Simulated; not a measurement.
Run report: Ti$_{12}$HO$_{24}$, geometry relaxation (part 4 of 5)

Continued. System: Ti$_{12}$HO$_{24}$ (slab, 37 atoms in the cell). Method: DFT PBE+D3(BJ), scalar-relativistic, plane waves, PAW, spin-polarised; cutoff 420 eV, 4×5×1 k-mesh, Gaussian smearing of 0.05 eV, collinear spins. The structure derives from an entry of the Crystallography Open Database. The input holds or restrains some coordinates.

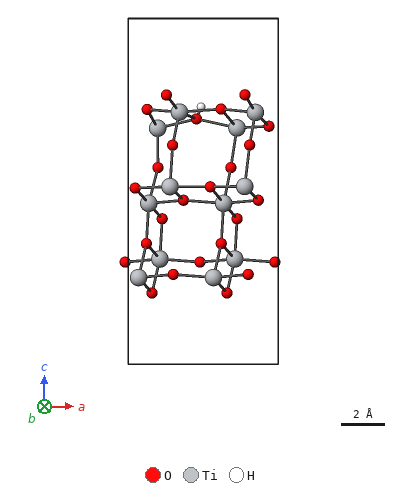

*The geometry at step 7 of the log (ball-and-stick view of the cell of the calculation, with the vacuum cut short, along the b axis).*

## Output, continued
```
  k-point 10 ↓: bands = ["-58.0546", "-58.0349", "-57.9426", "-57.9265", "-57.9128", "-57.9021", "-57.7634", "-57.7609", "-57.7256", "-57.7210", "-57.4304", "-57.4261", "-34.5149", "-34.4629", "-34.4360", "-34.4199", "-34.3947", "-34.3641", "-34.3574", "-34.3376", "-34.2937", "-34.2683", "-34.2299", "-34.2150", "-34.1782", "-34.1643", "-34.1583", "-34.1511", "-34.1324", "-34.1254", "-34.1141", "-34.1107", "-34.0845", "-34.0763", "-34.0721", "-34.0349", "-34.0321", "-34.0283", "-33.9975", "-33.9912",
      "-33.9190", "-33.9087", "-33.7367", "-33.7287", "-33.7099", "-33.7066", "-33.6390", "-33.6312", "-20.7031", "-18.9240", "-18.7833", "-18.6997", "-18.5035", "-18.4926", "-18.2835", "-18.2690", "-18.1786", "-18.1204", "-18.1091", "-18.0872", "-18.0514", "-18.0316", "-17.9593", "-17.8865", "-17.8580", "-17.8117", "-17.6212", "-17.6003", "-17.5962", "-17.5478", "-16.3515", "-16.3340", "-8.1307", "-6.4894", "-6.3877", "-6.2249", "-6.2178", "-6.1439", "-6.1180", "-5.9543",
      "-5.9429", "-5.8520", "-5.8364", "-5.6636", "-5.4756", "-5.4067", "-5.3746", "-5.3246", "-5.2984", "-5.2405", "-5.1783", "-5.1009", "-5.0497", "-5.0197", "-4.9441", "-4.9138", "-4.8524", "-4.7887", "-4.7133", "-4.5900", "-4.5104", "-4.4676", "-4.3948", "-4.3528", "-4.2715", "-4.2162", "-4.1614", "-4.1091", "-4.0245", "-4.0001", "-3.9550", "-3.9009", "-3.8277", "-3.7590", "-3.6686", "-3.6646", "-3.5647", "-3.5083", "-3.4632", "-3.3901",
      "-3.3492", "-3.1661", "-3.1140", "-3.0212", "-2.9527", "-2.9134", "-2.8945", "-2.8533", "-2.7638", "-2.6759", "-2.6071", "-2.5139", "-2.4949", "-2.4239", "-2.3649", "-2.2838", "-2.2420", "-2.1366", "-2.0728", "-2.0016", "-1.6682", "-1.5999", "-1.2924", "-1.2592", "1.1086", "1.2050", "1.2498", "1.3100", "1.4435", "1.5080", "1.5293", "1.6011", "1.6092", "1.6247", "1.6890", "1.7372", "1.8071", "1.8174", "1.8789", "1.8931",
      "1.9395", "1.9803", "2.0100", "2.0485", "2.0691", "2.1731", "2.1879", "2.2166", "2.3314", "2.3775", "2.4263", "2.4451", "2.4741", "2.5310", "2.5729", "2.6237", "2.6377", "2.7248", "2.9310", "2.9579", "3.0703", "3.0877"]
--- Relaxed structure (16 steps of the walk, 15 accepted, 0 SCFs on fresh bases) ---
  F+E_penalty+E_count = -43682.88761271 eV   max|allowed force component| = 1.722e-2 eV/Å
  atoms:
    - { symbol: O, position: [0.1576537217, 0.6306148869, 0.2994062303] }
    - { symbol: O, position: [0.6576537216999999, 0.6306148869, 0.2994062303] }
    - { symbol: Ti, position: [0.0676893108, 0.2707572432, 0.3252209285] }
    - { symbol: Ti, position: [0.5676893108, 0.2707572432, 0.3252209285] }
    - { symbol: O, position: [0.2995760494, 0.19830419770000002, 0.3304184101] }
    - { symbol: O, position: [0.7995760494000002, 0.19830419770000002, 0.3304184101] }
    - { symbol: O, position: [0.4777248999, 0.9108995995000001, 0.3510356266] }
    - { symbol: O, position: [0.9777248999, 0.9108995995000001, 0.3510356266] }
    - { symbol: Ti, position: [0.2096116385, 0.8384465540000001, 0.3562331083] }
    - { symbol: Ti, position: [0.7096116385, 0.8384465540000001, 0.3562331083] }
    - { symbol: O, position: [0.11964722760000002, 0.47858891030000006, 0.3820478065] }
    - { symbol: O, position: [0.6196472276, 0.47858891030000006, 0.3820478065] }
    - { symbol: O, position: [0.2253430325, 0.9013721301000001, 0.4234549496] }
    - { symbol: O, position: [0.7253430325, 0.9013721301000001, 0.4234549496] }
    - { symbol: Ti, position: [0.1353786216, 0.5415144864, 0.4492696477] }
    - { symbol: Ti, position: [0.6353786216, 0.5415144864, 0.4492696477] }
    - { symbol: O, position: [0.3672653602, 0.46906144090000007, 0.45446712930000005] }
    - { symbol: O, position: [0.8672653602, 0.46906144090000007, 0.45446712930000005] }
    - { symbol: O, position: [0.5457421614864021, 0.18274982833237668, 0.4750630504360324] }
    - { symbol: O, position: [0.044852297354901746, 0.1796629400330379, 0.4745671241030103] }
    - { symbol: Ti, position: [0.2778106921403978, 0.109579793730157, 0.4773509655959349] }
    - { symbol: Ti, position: [0.7763791600582418, 0.10726676622803781, 0.47754966162318024] }
    - { symbol: O, position: [0.198102999847168, 0.7567209114738944, 0.5090650408188708] }
    - { symbol: O, position: [0.6803072386085743, 0.7565758163564815, 0.5089579537506898] }
    - { symbol: O, position: [0.29683846167996164, 0.2007537528620355, 0.5457139587850062] }
    - { symbol: O, position: [0.8029168824431999, 0.19819711593563008, 0.5456179702279338] }
    - { symbol: Ti, position: [0.19701794543695048, 0.8361497228936223, 0.5745218803224551] }
    - { symbol: Ti, position: [0.7213950663708777, 0.836438359777461, 0.5750476049529772] }
    - { symbol: O, position: [0.4498444414829037, 0.7995722444004821, 0.5923751627296006] }
    - { symbol: O, position: [0.9438672785818649, 0.7741855647468014, 0.5809602580387742] }
    - { symbol: O, position: [0.6197463462043689, 0.4810127990802144, 0.603871835850516] }
    - { symbol: O, position: [0.1219713600818583, 0.4857009276896169, 0.6044337440029954] }
    - { symbol: Ti, position: [0.3416277072689066, 0.3701715191542495, 0.600754277366528] }
    - { symbol: Ti, position: [0.8440753671780606, 0.37199121795751827, 0.6001671346140768] }
    - { symbol: O, position: [0.26670609480174445, 0.07379913484422446, 0.6310333420607265] }
    - { symbol: O, position: [0.7699695503733646, 0.07122412118609912, 0.6304891362333863] }
    - { symbol: H, position: [0.4744141254090811, 0.8998756644762563, 0.6218463640261013] }
--- Löwdin populations: 37 sites ---
  site symbol       q [e]    m [muB]
     0      O      6.6402     0.0000
     1      O      6.6404     0.0000
     2     Ti     10.6168    -0.0000
     3     Ti     10.6171    -0.0000
     4      O      6.6661     0.0000
     5      O      6.6661     0.0000
     6      O      6.6564     0.0000
     7      O      6.6562     0.0000
     8     Ti     10.6693    -0.0000
     9     Ti     10.6695    -0.0000
    10      O      6.5973     0.0000
    11      O      6.5983     0.0000
    12      O      6.6311     0.0000
    13      O      6.6314     0.0000
    14     Ti     10.6615     0.0000
    15     Ti     10.6627     0.0000
    16      O      6.6296    -0.0000
    17      O      6.6397    -0.0000
    18      O      6.6414    -0.0000
    19      O      6.6476    -0.0000
    20     Ti     10.6704     0.0000
    21     Ti     10.6710     0.0000
    22      O      6.6729    -0.0000
    23      O      6.6765    -0.0000
    24      O      6.6029    -0.0000
    25      O      6.5966    -0.0000
    26     Ti     10.6796     0.0000
    27     Ti     10.6792     0.0000
    28      O      6.7081     0.0000
    29      O      6.6033    -0.0000
    30      O      6.7161    -0.0000
    31      O      6.7029    -0.0000
    32     Ti     10.7000     0.0000
    33     Ti     10.6914     0.0000
    34      O      6.5819     0.0000
    35      O      6.5942    -0.0000
    36      H      0.5948    -0.0000
  spilling = 0.003527 (of n_electrons = 289.000000)
```

## Trajectory as extended XYZ (Å, eV, eV/Å), 6 of the 16 frames kept, from step=1 to step=16
```
37
Lattice="7.5747 0.0000 0.0000 -1.8937 5.1467 0.0000 0.0000 0.0000 28.3895" Properties=species:S:1:pos:R:3:forces:R:3 step=1 energy=-43680.25849
O     0.0000    3.2456    8.5000   -0.0001  -1.7708   1.0710
O     3.7874    3.2456    8.5000    0.0001  -1.7717   1.0708
Ti    0.0000    1.3935    9.2329   -0.0001   3.7176   1.6095
Ti    3.7874    1.3935    9.2329    0.0001   3.7175   1.6082
O     1.8937    1.0206    9.3804    0.0002   0.2730  -1.0662
O     5.6811    1.0206    9.3804   -0.0002   0.2729  -1.0663
O     1.8937    4.6882    9.9657   -0.0003   0.3606  -0.0482
O     5.6811    4.6882    9.9657    0.0003   0.3603  -0.0481
Ti    0.0000    4.3153   10.1133   -0.0004  -1.5681  -2.0436
Ti    3.7874    4.3153   10.1133    0.0004  -1.5662  -2.0406
O     0.0000    2.4632   10.8462    0.0011  -0.9813  -0.2155
O     3.7874    2.4632   10.8462   -0.0011  -0.9837  -0.2147
O     0.0000    4.6391   12.0217   -0.0008  -0.0602   0.1714
O     3.7874    4.6391   12.0217    0.0008  -0.0681   0.1633
Ti    0.0000    2.7870   12.7546   -0.0100  -0.1170   0.5160
Ti    3.7874    2.7870   12.7546    0.0099  -0.1010   0.5190
O     1.8937    2.4141   12.9021    0.0008   0.0996  -0.0116
O     5.6811    2.4141   12.9021   -0.0009   0.1047  -0.0197
O     3.7874    0.9326   13.4719   -0.0084  -0.0504   0.1409
O     0.0000    0.9326   13.4719    0.0083  -0.0476   0.1240
Ti    1.8937    0.5102   13.5983   -0.0225   0.0114  -0.5784
Ti    5.6810    0.5102   13.5983    0.0223   0.0247  -0.5280
O     0.0000    3.8951   14.3938    0.0460   0.0564   0.4800
O     3.7874    3.8951   14.3938   -0.0452   0.0353   0.4665
O     1.8937    0.9993   15.5085   -0.1810   0.2181   0.2248
O     5.6811    0.9993   15.5085    0.1733   0.1512   0.2078
Ti    0.0000    4.2636   16.4409   -1.1069  -0.0988  -0.7083
Ti    3.7874    4.2636   16.4409    1.1223   0.0092  -0.7939
O     1.8937    3.8863   16.4575    0.0021  -0.0515   0.1020
O     5.6810    3.8863   16.4575   -0.0106   0.0442   0.1595
O     3.7874    2.4383   17.2562   -0.1512   0.3520   0.1683
O     0.0000    2.4383   17.2562    0.1543   0.0196  -0.0077
Ti    1.8937    1.9111   17.0367   -0.0481  -0.4896  -0.1276
Ti    5.6810    1.9111   17.0367    0.0523   0.0634  -0.3603
O     1.8937    0.2990   17.8837   -0.1768  -0.0741   0.4933
O     5.6810    0.2990   17.8837    0.1667  -0.1269   0.5434
H     1.8937    5.4457   16.9237    0.0031   0.0350   0.0386
37
Lattice="7.5747 0.0000 0.0000 -1.8937 5.1467 0.0000 0.0000 0.0000 28.3895" Properties=species:S:1:pos:R:3:forces:R:3 step=4 energy=-43680.65843
O     0.0000    3.2456    8.5000    0.0006  -1.6774   1.1451
O     3.7874    3.2456    8.5000   -0.0003  -1.6749   1.1509
Ti    0.0000    1.3935    9.2329    0.0025   3.6249   1.4518
Ti    3.7874    1.3935    9.2329   -0.0024   3.6187   1.4359
O     1.8937    1.0206    9.3804    0.0027   0.2351  -1.0068
O     5.6811    1.0206    9.3804   -0.0033   0.2305  -1.0035
O     1.8937    4.6882    9.9657    0.0057   0.3004   0.0526
O     5.6811    4.6882    9.9657   -0.0049   0.2978   0.0507
Ti    0.0000    4.3153   10.1133   -0.0065  -1.5718  -2.4468
Ti    3.7874    4.3153   10.1133    0.0054  -1.5624  -2.4697
O     0.0000    2.4632   10.8462   -0.0015  -0.9080   0.1290
O     3.7874    2.4632   10.8462    0.0007  -0.9443   0.1524
O     0.0000    4.6391   12.0217    0.0445  -0.0174   0.3781
O     3.7874    4.6391   12.0217   -0.0399  -0.0619   0.3602
Ti    0.0000    2.7870   12.7546    0.0031  -0.1944   0.2304
Ti    3.7874    2.7870   12.7546    0.0009  -0.1551   0.3348
O     1.8937    2.4141   12.9021    0.0261   0.1639  -0.0335
O     5.6811    2.4141   12.9021   -0.0267   0.1638   0.0184
O     3.7871    0.9487   13.5310    0.0173  -0.0355  -0.0557
O     0.0008    0.9328   13.4701   -0.0140  -0.0320   0.0164
Ti    1.8936    0.5266   13.5646    0.0061   0.1814   0.0522
Ti    5.6815    0.5207   13.5638   -0.0205   0.1695   0.0658
O     0.0091    3.9191   14.4232    0.0296  -0.0412  -0.0101
O     3.7754    3.9109   14.4257   -0.0401  -0.0924  -0.0622
O     1.8269    1.0549   15.5206    0.3016  -0.0501  -0.0667
O     5.7522    1.0171   15.5163   -0.2562  -0.1797   0.0263
Ti   -0.0997    4.2661   16.3603    0.1965  -0.1714  -0.0410
Ti    3.8842    4.2716   16.3723   -0.1147  -0.1194  -0.1448
O     1.8885    4.0062   16.5622    0.0587   2.5497   0.9148
O     5.6787    3.8267   16.4172   -0.0837   0.2096  -0.0807
O     3.7896    2.5074   17.3255   -0.1130  -0.7523  -0.2268
O    -0.0015    2.4673   17.2201    0.1218   0.0534   0.0011
Ti    1.8954    1.9045   17.0721   -0.5424  -0.2728   0.3081
Ti    5.6846    1.8700   17.0633    0.4191   0.0917   0.3684
O     1.7372    0.2831   17.8889    0.5736   0.5312  -0.1413
O     5.8363    0.2633   17.9155   -0.5360   0.4042  -0.2248
H     1.9031    5.3371   17.2000   -0.0102  -2.3123  -0.6289
37
Lattice="7.5747 0.0000 0.0000 -1.8937 5.1467 0.0000 0.0000 0.0000 28.3895" Properties=species:S:1:pos:R:3:forces:R:3 step=7 energy=-43681.96585 accepted=F
O     0.0000    3.2456    8.5000    0.0025  -1.6675   1.1657
O     3.7874    3.2456    8.5000   -0.0023  -1.6650   1.1665
Ti    0.0000    1.3935    9.2329   -0.0007   3.6025   1.4034
Ti    3.7874    1.3935    9.2329    0.0012   3.6071   1.3932
O     1.8937    1.0206    9.3804    0.0012   0.2154  -0.9848
O     5.6811    1.0206    9.3804   -0.0021   0.2148  -0.9840
O     1.8937    4.6882    9.9657    0.0009   0.2840   0.0768
O     5.6811    4.6882    9.9657   -0.0002   0.2829   0.0721
Ti    0.0000    4.3153   10.1133   -0.0108  -1.5349  -2.5426
Ti    3.7874    4.3153   10.1133    0.0099  -1.5317  -2.5420
O     0.0000    2.4632   10.8462    0.0009  -0.9246   0.2824
O     3.7874    2.4632   10.8462   -0.0005  -0.9687   0.2696
O     0.0000    4.6391   12.0217    0.0387  -0.0374   0.5658
O     3.7874    4.6391   12.0217   -0.0343  -0.0623   0.5529
Ti    0.0000    2.7870   12.7546    0.0179  -0.0860   0.0087
Ti    3.7874    2.7870   12.7546   -0.0200  -0.0560   0.1369
O     1.8937    2.4141   12.9021   -0.0058   0.1952  -0.0505
O     5.6811    2.4141   12.9021    0.0057   0.2675   0.0912
O     3.7895    0.9537   13.5395   -0.0041  -0.0155  -0.1213
O    -0.0012    0.9304   13.4763    0.0065  -0.0087  -0.0269
Ti    1.8956    0.5552   13.5493    0.0156   0.1164   0.1754
Ti    5.6793    0.5422   13.5550   -0.0160   0.1002   0.2186
O     0.0452    3.9336   14.4506    0.0966  -0.0877  -0.0644
O     3.7390    3.9112   14.4481   -0.0945  -0.0909  -0.1267
O     1.8305    1.0992   15.5141    0.0641  -0.2200  -0.1647
O     5.7538    1.0238   15.5224   -0.0561  -0.1067  -0.1944
Ti   -0.1202    4.3388   16.3204    0.0981  -0.0769  -0.0295
Ti    3.9052    4.2970   16.3359   -0.1267  -0.1595   0.0891
O     1.8924    4.2084   16.7632   -0.1913  -8.4517  -8.3444
O     5.6817    3.8761   16.4116    0.0484   0.3198   0.0601
O     3.7797    2.4585   17.2291   -0.0689   0.0839  -0.2700
O     0.0133    2.5415   17.2109    0.0335   0.0422   0.0019
Ti    1.8670    1.9313   17.0868    0.1407  -0.0985   0.1994
Ti    5.7195    1.8980   17.0705   -0.1585  -0.1095   0.1370
O     1.7876    0.3581   17.8956    0.1077   0.2680  -0.0541
O     5.7768    0.3122   17.9057   -0.0570   0.2025  -0.1167
H     1.9046    4.8066   17.3348    0.1597   8.1570   8.5509
37
Lattice="7.5747 0.0000 0.0000 -1.8937 5.1467 0.0000 0.0000 0.0000 28.3895" Properties=species:S:1:pos:R:3:forces:R:3 step=10 energy=-43682.84084
O     0.0000    3.2456    8.5000    0.0028  -1.6793   1.1566
O     3.7874    3.2456    8.5000   -0.0027  -1.6795   1.1544
Ti    0.0000    1.3935    9.2329   -0.0019   3.6119   1.4215
Ti    3.7874    1.3935    9.2329    0.0025   3.6202   1.4167
O     1.8937    1.0206    9.3804    0.0001   0.2219  -0.9926
O     5.6811    1.0206    9.3804   -0.0010   0.2233  -0.9935
O     1.8937    4.6882    9.9657   -0.0019   0.2917   0.0627
O     5.6811    4.6882    9.9657    0.0025   0.2918   0.0574
Ti    0.0000    4.3153   10.1133   -0.0104  -1.5314  -2.4836
Ti    3.7874    4.3153   10.1133    0.0095  -1.5314  -2.4707
O     0.0000    2.4632   10.8462    0.0030  -0.9397   0.2365
O     3.7874    2.4632   10.8462   -0.0027  -0.9705   0.2136
O     0.0000    4.6391   12.0217    0.0205  -0.0743   0.5758
O     3.7874    4.6391   12.0217   -0.0175  -0.0865   0.5312
Ti    0.0000    2.7870   12.7546    0.0356  -0.0901  -0.0140
Ti    3.7874    2.7870   12.7546   -0.0358  -0.0160   0.0448
O     1.8937    2.4141   12.9021   -0.0189   0.1306  -0.0435
O     5.6811    2.4141   12.9021    0.0172   0.2548   0.0987
O     3.7886    0.9475   13.5116   -0.0031  -0.0359  -0.0445
O    -0.0007    0.9274   13.4755    0.0059  -0.0141   0.0170
Ti    1.8978    0.5558   13.5551   -0.0349   0.0851  -0.0413
Ti    5.6764    0.5447   13.5603    0.0362   0.0736  -0.0238
O     0.0570    3.9137   14.4437    0.0459  -0.0197   0.0561
O     3.7291    3.8983   14.4386   -0.0395  -0.0111   0.0414
O     1.8595    1.0663   15.5045    0.0083  -0.1150  -0.1330
O     5.7222    1.0207   15.5040   -0.0258  -0.0562  -0.1368
Ti   -0.1036    4.3272   16.3133   -0.0297  -0.0922  -0.0210
Ti    3.8918    4.2970   16.3254    0.0307  -0.0080  -0.0002
O     1.8909    4.1165   16.7458   -0.0058  -0.1593  -0.4676
O     5.6840    3.9257   16.4309    0.0045   0.1887   0.0504
O     3.7835    2.4775   17.1898    0.0012  -0.0389  -0.0898
O     0.0034    2.5234   17.1952    0.0102   0.0092  -0.0394
Ti    1.8783    1.9253   17.0673   -0.0266  -0.1039   0.0701
Ti    5.6994    1.9105   17.0474    0.0153  -0.1318   0.1656
O     1.8297    0.3752   17.9022    0.1411  -0.0098  -0.0017
O     5.7404    0.3363   17.8959   -0.1394   0.0904  -0.0910
H     1.9071    4.6891   17.5261    0.0045   0.3010   0.7178
37
Lattice="7.5747 0.0000 0.0000 -1.8937 5.1467 0.0000 0.0000 0.0000 28.3895" Properties=species:S:1:pos:R:3:forces:R:3 step=13 energy=-43682.88669
O     0.0000    3.2456    8.5000    0.0029  -1.6786   1.1588
O     3.7874    3.2456    8.5000   -0.0027  -1.6812   1.1555
Ti    0.0000    1.3935    9.2329   -0.0032   3.6058   1.4122
Ti    3.7874    1.3935    9.2329    0.0033   3.6132   1.4106
O     1.8937    1.0206    9.3804   -0.0004   0.2223  -0.9897
O     5.6811    1.0206    9.3804    0.0003   0.2252  -0.9917
O     1.8937    4.6882    9.9657   -0.0037   0.2909   0.0632
O     5.6811    4.6882    9.9657    0.0038   0.2916   0.0581
Ti    0.0000    4.3153   10.1133   -0.0097  -1.5252  -2.4845
Ti    3.7874    4.3153   10.1133    0.0089  -1.5248  -2.4620
O     0.0000    2.4632   10.8462    0.0057  -0.9490   0.2434
O     3.7874    2.4632   10.8462   -0.0058  -0.9659   0.2310
O     0.0000    4.6391   12.0217    0.0001  -0.1422   0.6109
O     3.7874    4.6391   12.0217    0.0014  -0.1426   0.5539
Ti    0.0000    2.7870   12.7546    0.0160  -0.0708  -0.0536
Ti    3.7874    2.7870   12.7546   -0.0188   0.0058   0.0137
O     1.8937    2.4141   12.9021   -0.0234   0.1244  -0.0433
O     5.6811    2.4141   12.9021    0.0242   0.2913   0.1006
O     3.7876    0.9404   13.4890    0.0021   0.0049  -0.0025
O    -0.0003    0.9246   13.4733   -0.0054   0.0020  -0.0032
Ti    1.8965    0.5652   13.5501    0.0109   0.0021   0.0085
Ti    5.6785    0.5514   13.5577   -0.0125   0.0019   0.0046
O     0.0655    3.8933   14.4499   -0.0023   0.0075   0.0080
O     3.7216    3.8946   14.4492   -0.0033   0.0008   0.0106
O     1.8641    1.0320   15.4930    0.0062  -0.0145  -0.0403
O     5.7082    1.0199   15.4920   -0.0012  -0.0223  -0.0160
Ti   -0.0962    4.3040   16.3043    0.0436  -0.0447   0.0672
Ti    3.8771    4.3046   16.3282    0.0333  -0.0148  -0.0204
O     1.8940    4.1118   16.8151   -0.0480   0.0037  -0.0207
O     5.6808    3.9792   16.4981    0.0230   0.0364  -0.0147
O     3.7833    2.4731   17.1429    0.0073   0.0016   0.0031
O     0.0048    2.4995   17.1602    0.0031   0.0024  -0.0075
Ti    1.8897    1.9034   17.0568   -0.0423   0.0409  -0.0187
Ti    5.6909    1.9123   17.0407    0.0098   0.0461   0.0180
O     1.8877    0.3788   17.9129   -0.0193  -0.0421   0.0360
O     5.6986    0.3653   17.9035   -0.0052  -0.0189  -0.0135
H     1.8826    4.6254   17.6526    0.0012   0.0170   0.0143
```

Timing: a run of the PBE+D3(BJ) relaxation behind this (37 atoms in its input) needed 89 min on 8 threads of Arm Neoverse N1, with a peak memory of 8.5 GiB. The command was `dft run input.yaml --threads 8 --pin off --max-ram 22528MiB --backend cpu --events-out ev --progress --plain --runs-dir out`. The host was shared with other jobs. The program was a development build.
